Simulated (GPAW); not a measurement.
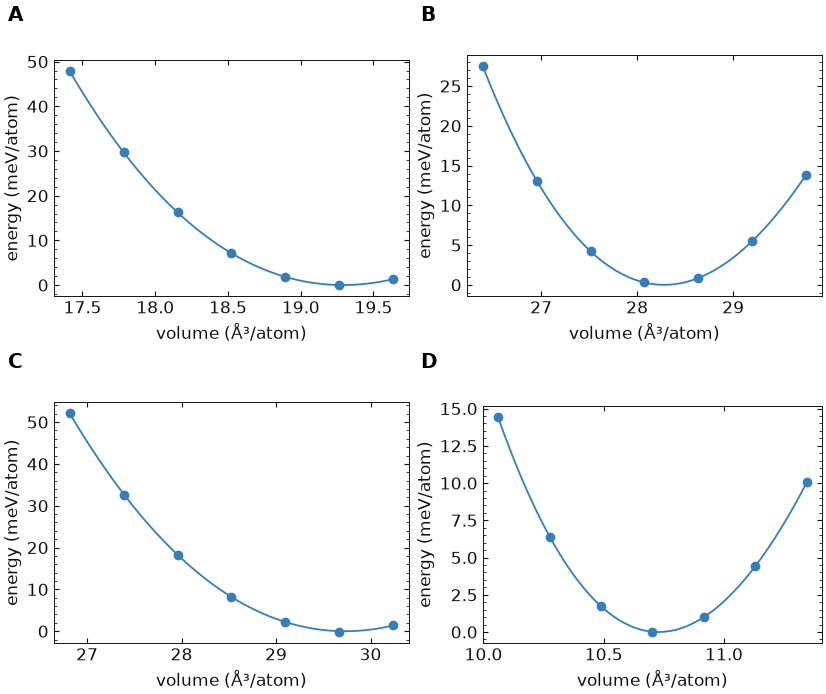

Each panel shows the energy against volume for one of these solids: Ge, I4_1/amd (No. 141); InAs, P6_3mc (No. 186); LuSb, Fm-3m (No. 225); MgF₂, Amm2 (No. 38).

Method: PAW DFT in plane waves, on a grid or in atomic orbitals, no spin polarisation; energies at scaled volumes of the given cell, shape and fractions fixed, counted from the fit's minimum, third-order Birch-Murnaghan fit (GPAW 26.7.0). Level: PBE.

### Match the panels to the solids.

A is Ge (energy from 0.00 meV/atom to 47.86 meV/atom, V0 19.29 Å³/atom, B0 69.9 GPa); B is LuSb (energy from 0.30 meV/atom to 27.49 meV/atom, V0 28.28 Å³/atom, B0 62.3 GPa); C is InAs (energy from −0.15 meV/atom to 52.13 meV/atom, V0 29.73 Å³/atom, B0 51.2 GPa); D is MgF₂ (energy from 0.03 meV/atom to 14.44 meV/atom, V0 10.73 Å³/atom, B0 99.9 GPa).

For Ge, limits of the calculation: shape and atomic fractions are frozen while scaling, which makes layered, chain and framework solids too stiff.

For InAs, limits of the calculation: outside data set cut short; shape and atomic fractions are frozen while scaling, which makes layered, chain and framework solids too stiff.

For LuSb, limits of the calculation: compensation charges of f shells cut short.

For MgF₂, limits of the calculation: the fit and the printed pressures don't fully agree, or the minimum lies near the end of the range; shape and atomic fractions are frozen while scaling, which makes layered, chain and framework solids too stiff.

Cost: 4 timed runs behind this (PBE equation of state; inputs of 2 to 4 atoms) took 3 to 13 min of wall time each, on one thread of various Arm Neoverse and Intel Xeon processors. The hosts were shared with other jobs.
